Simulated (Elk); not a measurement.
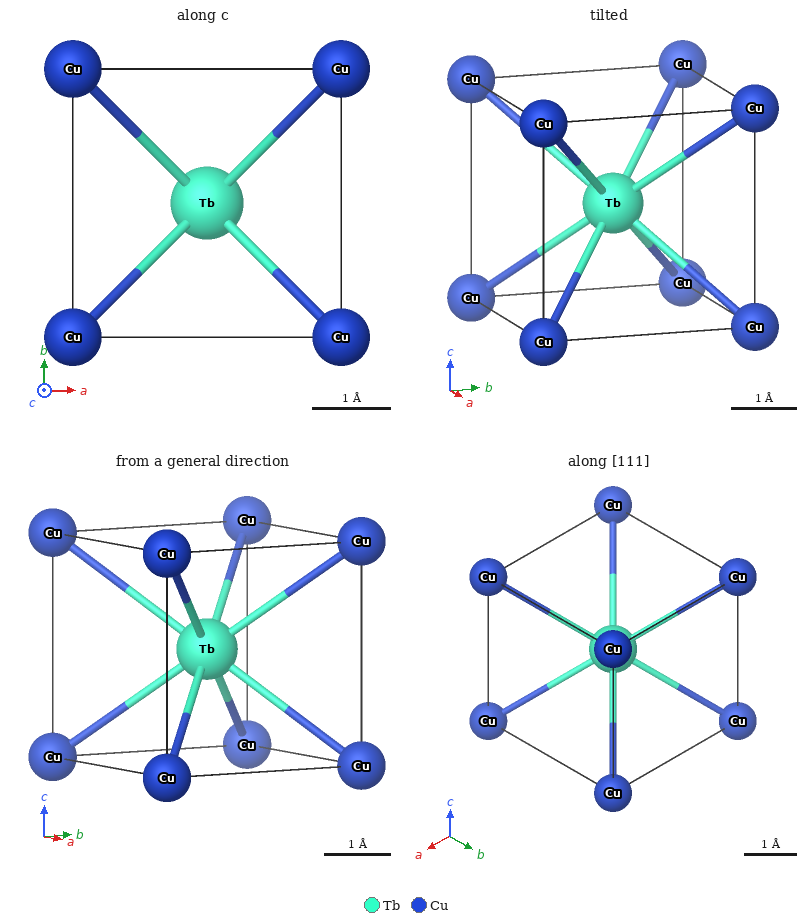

Ball-and-stick drawing of the structure, looking along the c axis, slightly off an axis, from a general direction and along [111]. One conventional unit cell is framed, with atoms on its boundary repeated.

The box has a = 3.456 Å, b = 3.456 Å, c = 3.456 Å, α = 90.00°, β = 90.00°, γ = 90.00°.

> What is the formula unit?

TbCu. The cell holds 1 Tb, 1 Cu, counting shared atoms by their share.

> Identify the space group.

Pm-3m (No. 221), with Tb on 1b and Cu on 1a.

> What structure family is shown?

Caesium chloride (CsCl, B2) type.

> What are the neighbours of Tb?

Eight Cu in a cubic arrangement at about 3.0 Å.

> In how many dimensions do the bonds extend?

The bonds build a three-dimensional framework.

The starting point was a structure listed in the Materials Project. Earlier steps of the study may have refined or changed the cell and positions. An electronic-structure calculation with Elk was run on it.

The Elk run behind this (2 atoms in its input) took 3 min of wall time on one thread (processor not recorded).
